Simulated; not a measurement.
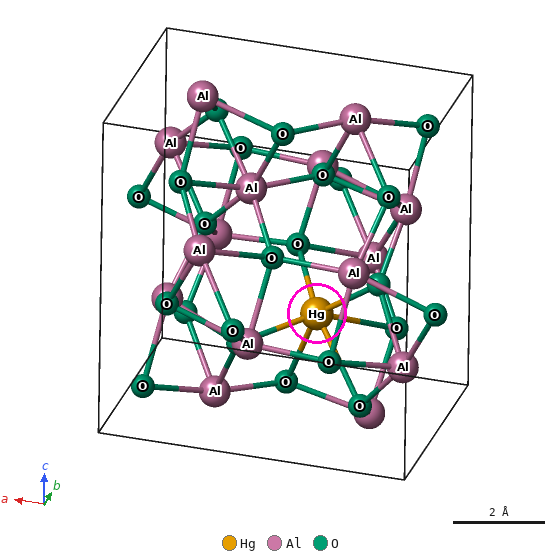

Crystal structure, ball-and-stick style, seen from a general direction. Atoms at the boundary of the supercell (the box) are drawn once for each face, edge or corner they touch. The host is Al2O3, in a cell of 40 sites, and the cell is neutral. A ring marks the defect's site.

Question: What defect is present?

Answer: Mercury on an aluminium site (a substitutional impurity). It is bonded to six O at about 2.1 to 2.3 Å.

Setup: DFT PBE, scalar-relativistic, plane waves, PAW; a kinetic-energy cutoff of 420 eV, k-grid 2×2×2, Gaussian smearing of 0.02 eV, collinear spins.

Question: Does the defect carry a magnetic moment?

Answer: Yes, a net moment of 1.0 μB per cell in this solution.

The atoms were relaxed in the host's cell with DFT PBE, scalar-relativistic, plane waves, PAW.

The PBE relaxation behind this (40 atoms in its input) took 37 s of wall time on 8 threads of Arm Neoverse V1, with a peak memory of 1.3 GiB. The machine was shared, so the time is rough. The program was a development build.
